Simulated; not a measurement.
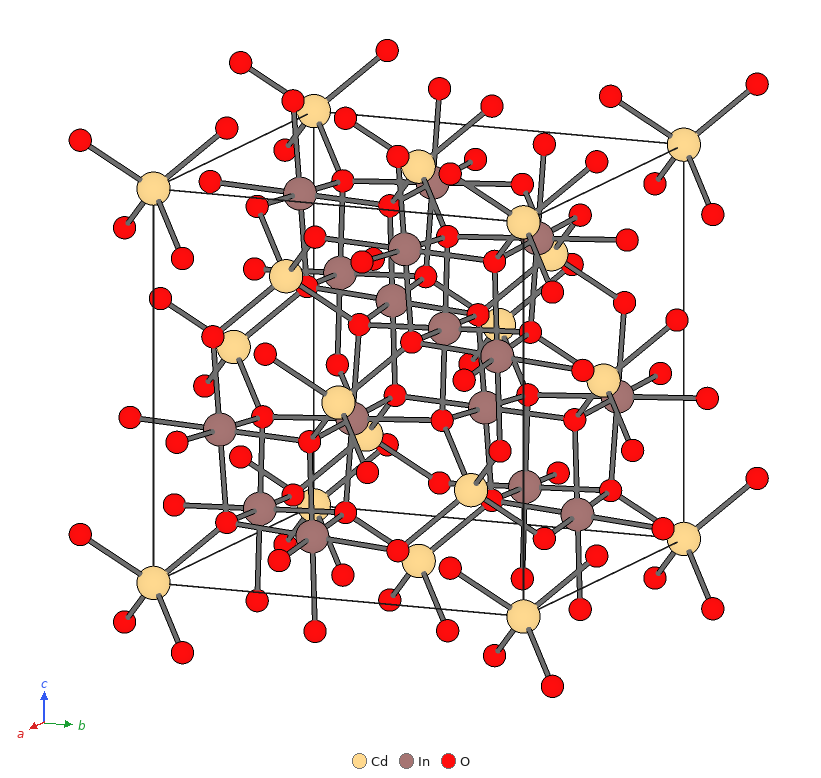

The figure gives a ball-and-stick picture of the atoms, viewed slightly off an axis. Atoms at the boundary of the conventional unit cell (the box) are drawn once for each face, edge or corner they touch. A few atoms beyond the faces are included.

CdIn2O4, spinel, space group Fd-3m (No. 227), a = 9.201 Å, b = 9.201 Å, c = 9.201 Å, α = 90.00°, β = 90.00°, γ = 90.00°. The structure comes from a structure as deposited in the Crystallography Open Database. Earlier steps of the study may have refined or changed the cell and positions. It was the input of a calculation with the program.

This one geometry was computed with an electronic-structure code (DFT, plane waves, PAW) at six levels of theory: PBE0, HSE06, PBE, LDA, r2SCAN and LC-wPBE. It was relaxed beforehand with r2SCAN.

Q: Which level gives the highest pressure at this volume, and what does that say about its equilibrium volume?

A: Highest: PBE (5.4 GPa), which points to the largest equilibrium volume. Lowest, with the smallest volume: LDA (-5.0 GPa). Levels within 0.5 GPa of each other can't be told apart.

Q: How does the band gap change with the level of theory?

A: LDA: a gap of 0.93 eV, indirect; PBE: a gap of 1.07 eV, indirect; r2SCAN: a gap of 1.57 eV, indirect; HSE06: a gap of 2.53 eV, indirect; PBE0: a gap of 3.21 eV, indirect; LC-wPBE: a gap of 7.82 eV, indirect.

Q: Collect the results in a table.

A:
| level | cutoff (eV) | k-mesh of the run's cell | gap (eV) | pressure (GPa) |
| --- | --- | --- | --- | --- |
| PBE0 | 420 | 4×4×4 | 3.21 | -0.8 |
| HSE06 | 420 | 4×4×4 | 2.53 | -0.6 |
| PBE | 420 | 6×6×6 | 1.07 | 5.4 |
| LDA | 420 | 6×6×6 | 0.93 | -5.0 |
| r2SCAN | 500 | 6×6×6 | 1.57 | 0.0 |
| LC-wPBE | 420 | 4×4×4 | 7.82 | -4.0 |

Gaps are taken on the k-mesh, the band path or extra points of each run.

Wall times with 14 atoms in the input: LDA single point, 7.8 s; PBE band structure, 12 s; r2SCAN single point, 13 s; LC-wPBE single point, 1.9 min; HSE06 single point, 4.9 min; PBE0 single point, 5.1 min. They ran on 4 threads of Arm Neoverse V1. Launch command: `dft run input.yaml --threads 4 --pin off --max-ram 7372MiB --backend cpu --events-out ev --progress --plain --runs-dir out`. The times give a sense of scale, and aren't a controlled comparison. The hosts were shared with other jobs. The program was a development build.
